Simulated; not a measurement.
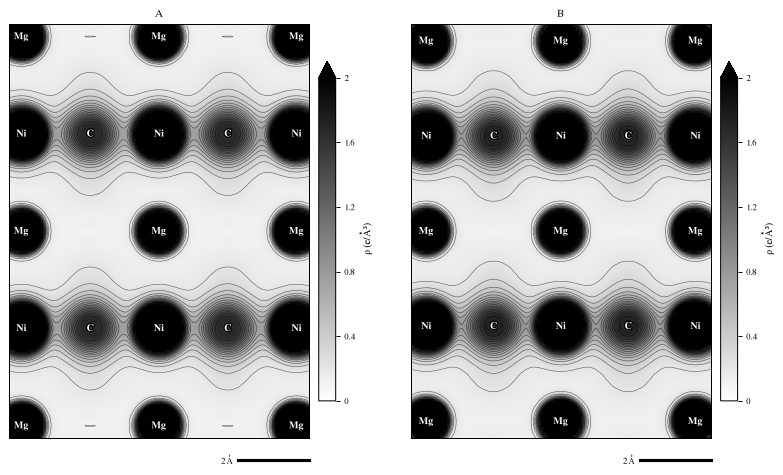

MgNi3C. The valence electron density of two cells that differ in size, on the (11̄0) plane of each (indices in the axes of the calculation cell), at one length scale and on one colour scale; one has 11.1 and the other 11.8 Å³ an atom.

Space group Pm-3m; computed without spin polarisation.

Computed with DFT PBEsol, scalar-relativistic, plane waves, PAW.

The density is the valence pseudo-density of a PAW calculation; it isn't the true density close to the nuclei.

Q: Which is the denser cell? Describe the effect of the change.

A: Panel B is the smaller cell, by 6 % in volume. From the larger cell to the smaller, the shortest Mg–Ni contact goes from 2.75 to 2.69 Å, and the density at its midpoint from 0.16 to 0.18 e/Å³; Ni–C goes from 1.95 to 1.90 Å, and the density at its midpoint from 0.75 to 0.81 e/Å³; the pressure goes from −15 to −5 GPa.

Timing: of two timed runs behind this (PBEsol single point; inputs of 5 atoms), the shorter took 1.6 s of wall time and the longer 4.7 s, on 2 threads of AMD EPYC 9R45 (Zen 5) or Arm Neoverse V2. The hosts were shared, so the times are rough. The program was a development build.
